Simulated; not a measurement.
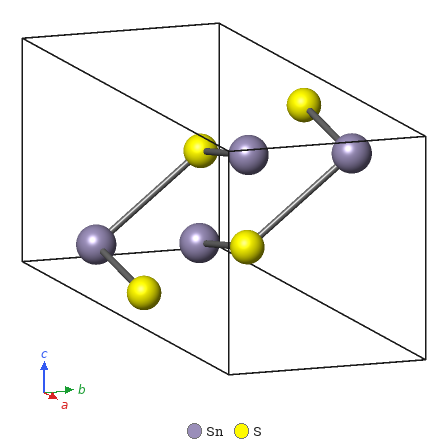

System: SnS, space group Pnma (No. 62). The picture shows the conventional cell.

The given structure:
```
Sn S
1.0
    11.20000    0.00000    0.00000
     0.00000    3.98700    0.00000
     0.00000    0.00000    4.33400
Sn S
4 4
Cartesian
  1.3373 0.9968 0.5192
  4.2627 2.9903 2.6862
  6.9373 0.9968 1.6478
  9.8627 2.9903 3.8148
  9.5290 0.9968 2.0773
  7.2710 2.9903 4.2443
  3.9290 0.9968 0.0897
  1.6710 2.9903 2.2567
```

How it was computed, with an electronic-structure code: volume and cell lengths of one structure relaxed by several density functionals; plane waves with PAW datasets, Γ-centred k mesh. All runs: no spin polarisation.

occupations Gaussian; smearing width 0.02 eV.

The space group named is that of the starting cell.

Predict the volume by functional. The cases: LDA; PBE+D3(BJ); PBE.

LDA gives 22.70 Å³/atom, PBE+D3(BJ) 23.75 Å³/atom and PBE 25.64 Å³/atom. The gap on the k mesh, in eV, is 0.653 for LDA, 0.845 for PBE+D3(BJ) and 1.047 for PBE.

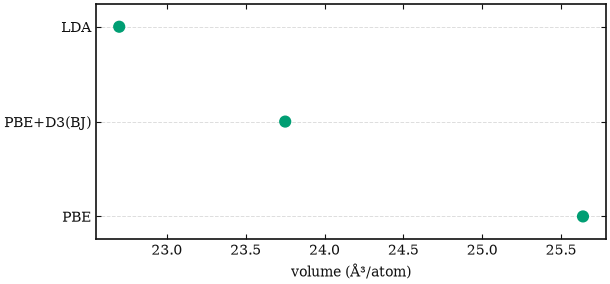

Note: a crossing between the sampled k points may be missed.

Wall-clock times with 8 atoms in the input, where recorded: PBE cell relaxation, 3.2 min; PBE+D3(BJ) cell relaxation, 3.3 min; LDA cell relaxation, 3.3 min. They ran on 2 threads of Intel Xeon Platinum 8259CL (Skylake/Cascade Lake). The times give a sense of scale, and aren't a controlled comparison. The hosts were shared, and the program was a development build.
